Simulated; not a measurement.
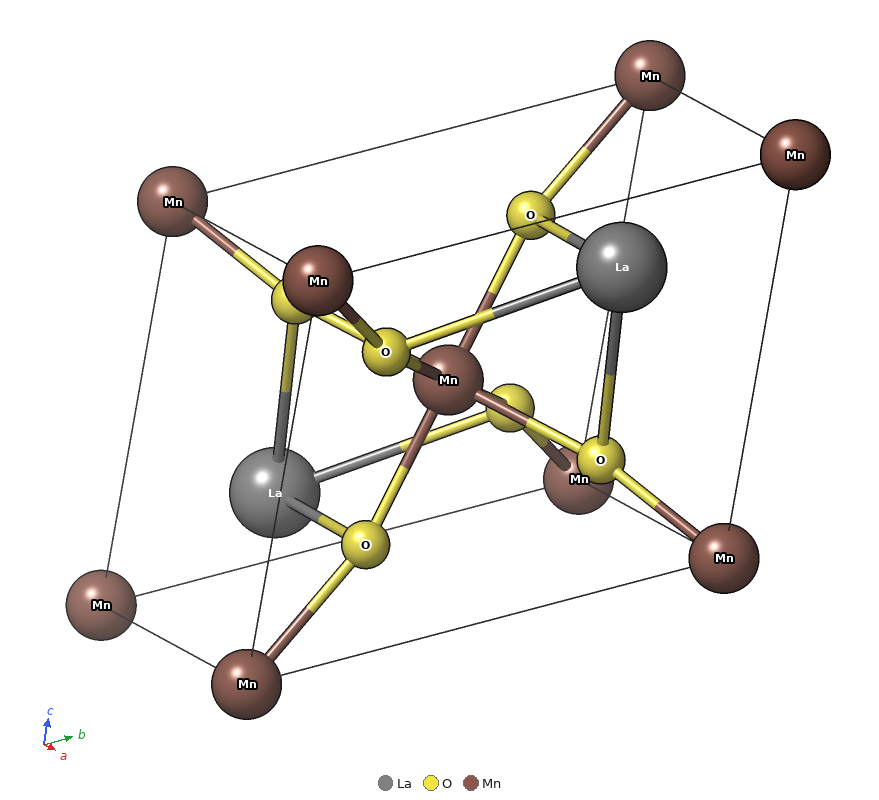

Shown here is a ball-and-stick view of the crystal, taken slightly off an axis. The simulation cell is drawn as a box.

```
CELL_PARAMETERS angstrom
2.78813 1.60972 4.49077
-2.78813 1.60972 4.49077
0.00000 -3.21945 4.49077
ATOMIC_POSITIONS crystal
La 0.25000 0.25000 0.25000
La 0.75000 0.75000 0.75000
O 0.70520 0.79480 0.25000
O 0.25000 0.70520 0.79480
O 0.79480 0.25000 0.70520
O 0.29480 0.20520 0.75000
O 0.75000 0.29480 0.20520
O 0.20520 0.75000 0.29480
Mn 0.00000 0.00000 0.00000
Mn 0.50000 0.50000 0.50000
```

Method used: DFT, PAW plane waves, r2SCAN+U. It ran with wavefunction cutoff 500 eV, 4×4×4 k-mesh, Fermi-Dirac smearing of 0.1 eV, U_eff = 6.30 eV on Mn d, collinear spins.

Give the magnetic order and the moments.

In the lowest state found: ferromagnetic (within this cell). Site moments: 2 Mn +3.7 μB. The net spin moment of the whole cell is 8.0 μB, including what lies between the atoms and on sites without an arrow.

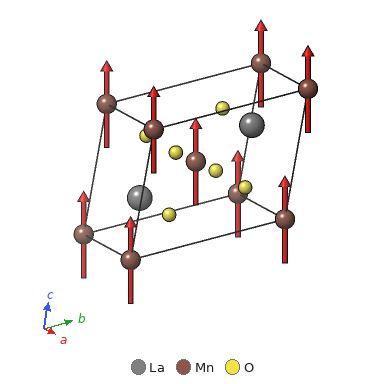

Arrows are the site magnetic moments above 0.25 μB (those induced on non-metal atoms are left out); longer means larger, and red and blue are up and down (without spin-orbit coupling the axis itself is arbitrary).

The picture shows a structure as deposited in the Crystallography Open Database, scaled to 102.5 % of the listed volume; the geometry isn't optimised. It was run through an electronic-structure code as a DFT input.

The run behind this (10 atoms in its input) took 74 s of wall time on 2 threads (processor not recorded). The program was a development build.
